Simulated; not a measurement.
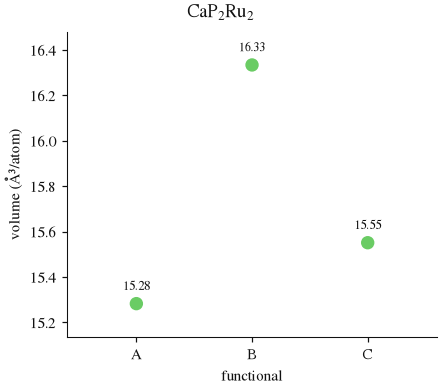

The picture above shows the volume by functional for CaP₂Ru₂, space group I4/mmm (No. 139). The labels are replaced by letters. In alphabetical order the cases are: LDA; PBE; PBE+D3(BJ).

The given structure:
```
Ca P Ru
1.0
    -2.02330    2.02330    4.96367
     2.02330   -2.02330    4.96367
     2.02330    2.02330   -4.96367
Ca P Ru
1 2 2
Cartesian
  0.0000 0.0000 0.0000
  0.0000 0.0000 6.3109
  0.0000 0.0000 3.6164
  0.0000 2.0233 2.4818
  2.0233 0.0000 2.4818
```

Computed with an electronic-structure code: volume and cell lengths of one structure relaxed by several density functionals; plane waves with PAW datasets, Γ-centred k mesh. All runs: no spin polarisation.

```
       setting     value
   occupations  Gaussian
smearing width    0.1 eV
```

The space group named is that of the starting cell.

Question: Which letter stands for which functional?

Answer: A: LDA (15.3 Å³/atom); B: PBE (16.3 Å³/atom); C: PBE+D3(BJ) (15.6 Å³/atom).

Wall times with 5 atoms in the input, where recorded: PBE cell relaxation, 70 s; LDA cell relaxation, 88 s; PBE+D3(BJ) cell relaxation, 89 s. They ran on 2 threads of Arm Neoverse V1. The times give a sense of scale, and aren't a controlled comparison. The hosts were shared, and the program was a development build.
